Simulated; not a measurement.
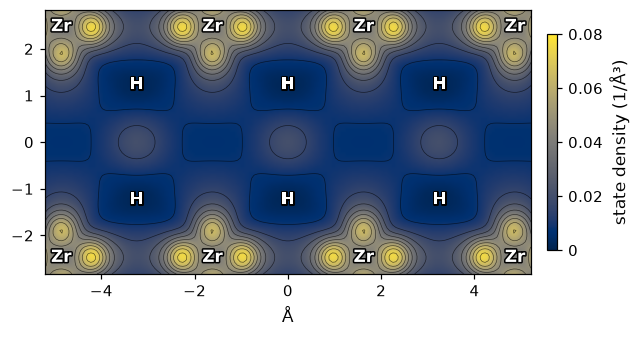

ZrH. Density of the Kohn–Sham states from −0.25 to +0.25 eV about the Fermi level (the states at the Fermi level), scaled to one electron a cell: a map on the (100) plane of the conventional cell.

Space group P4_2/mmc.

These are results of DFT PBE, scalar-relativistic, plane waves, PAW, not measurements.

Core electrons are frozen (PAW), so the fields are smoothed inside the atomic spheres.

```xyz
4
Lattice="3.2428 0.0000 0.0000 0.0000 3.2428 0.0000 0.0000 0.0000 4.9480" Properties=species:S:1:pos:R:3 pbc="T T T"
Zr    0.0000    1.6214    0.0000
Zr    1.6214    0.0000    2.4740
H     0.0000    0.0000    3.7110
H     0.0000    0.0000    1.2370
```

Q: Which atoms and orbitals make up these states?

A: Projected on a minimal set of atomic orbitals (Löwdin), they are Zr 4d (90 %). In space (atomic cells sized by Bader volumes) the density divides as Zr about 90 % and H about 10 %.

The run took 9.7 s on 1 thread of Arm Neoverse N1, with other jobs on the host, peak memory 0.36 GiB.
